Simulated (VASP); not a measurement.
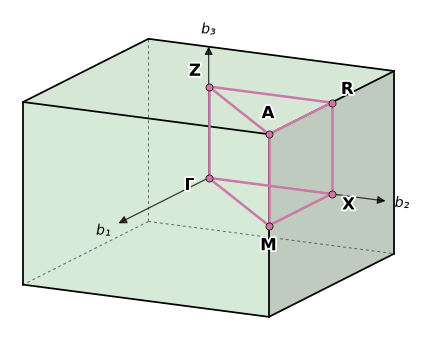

For ZrO₂, the geometry relaxed with VASP 6.6.1, VASP Kohn-Sham DFT of a periodic cell, BLYP with D3, VASP PAW PBE potentials, recommended: the first Brillouin zone and its special points. Symmetry computed with spglib at a tolerance of 0.002 Å; standard conventional cell.

Space group P4_2/nmc (No. 137, origin choice 1); a = 3.628 Å, b = 3.628 Å, c = 5.295 Å, α = 90.00°, β = 90.00°, γ = 90.00°.

Labels and path follow the convention of Hinuma et al. (2017), as computed by seekpath; the arrows show the directions of the reciprocal primitive vectors b₁, b₂, b₃, in which coordinates are given; lengths include the factor 2π.

> List the special points with their coordinates and distances from Γ.

```json
{"point": "Γ", "k₁": "0", "k₂": "0", "k₃": "0", "length of k (1/Å)": "0.000"}
{"point": "Z", "k₁": "0", "k₂": "0", "k₃": "1/2", "length of k (1/Å)": "0.593"}
{"point": "M", "k₁": "1/2", "k₂": "1/2", "k₃": "0", "length of k (1/Å)": "1.225"}
{"point": "A", "k₁": "1/2", "k₂": "1/2", "k₃": "1/2", "length of k (1/Å)": "1.361"}
{"point": "R", "k₁": "0", "k₂": "1/2", "k₃": "1/2", "length of k (1/Å)": "1.050"}
{"point": "X", "k₁": "0", "k₂": "1/2", "k₃": "0", "length of k (1/Å)": "0.866"}
```

> What is the zone's volume?

(2π)³ over the primitive cell's volume of 69.69 Å³: 3.56 Å⁻³.

The BLYP+D3 cell relaxation behind this (6 atoms in its input) took 7.8 min of wall time on one MPI rank of Intel Xeon 6975P-C (Granite Rapids). The command was `mpirun -np 1 vasp_std > vasp.out`. The host was shared, so the time is rough.
